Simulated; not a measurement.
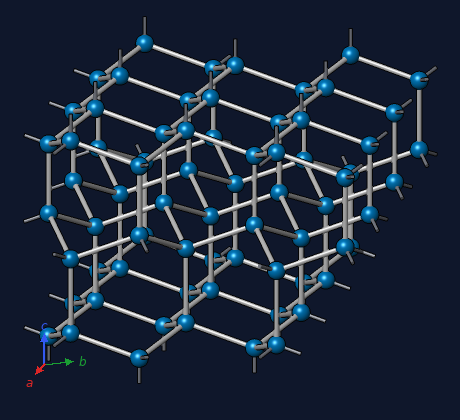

The net above was derived from one of the structures below (computed or model cells, partly hypothetical) by pruning terminal atoms and folding two-connected atoms into edges (only the bonds listed count; of a layer or chain structure one layer or chain is shown).

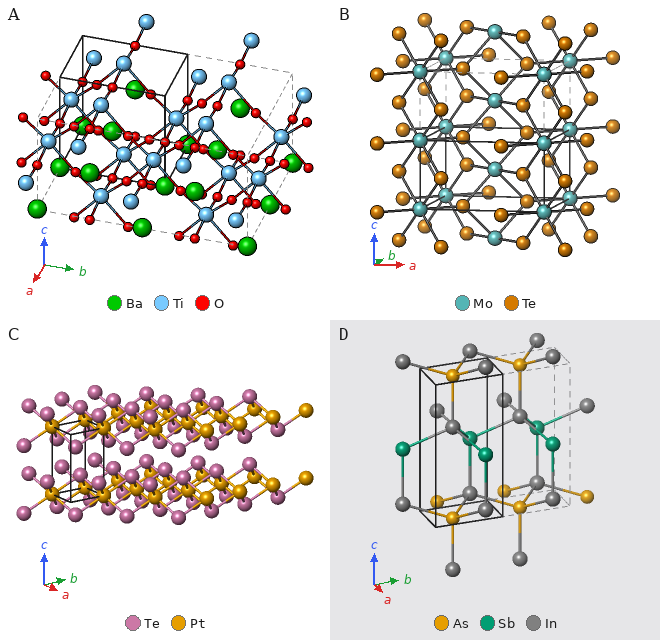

A: BaTiO3 (bonds: O–Ti below 2.5 Å)
B: Te2Mo (bonds: Mo–Te below 3 Å)
C: Te2Pt (bonds: Pt–Te below 3 Å)
D: In₂SbAs (bonds: As–In below 3 Å and In–Sb below 3.2 Å)
All are geometries used in or obtained from electronic-structure calculations.

Which structure gives this net?

D, In₂SbAs: a uninodal 4-connected, three-periodic net; As, Sb and In are 4-connected nodes. It is the lon net, known from lonsdaleite, wurtzite and tridymite. The others give a uninodal 6-connected, three-periodic net (A), a binodal (3,6)-connected, three-periodic net (B) and a binodal (3,6)-connected, two-periodic (layers) net (C).

Run times: 4 timed runs behind this (inputs of 3 to 6 atoms) took 4.2 to 29 s of wall time each, on 4 threads of Arm Neoverse N1 (where recorded). Some hosts were shared, and the program was a development build.
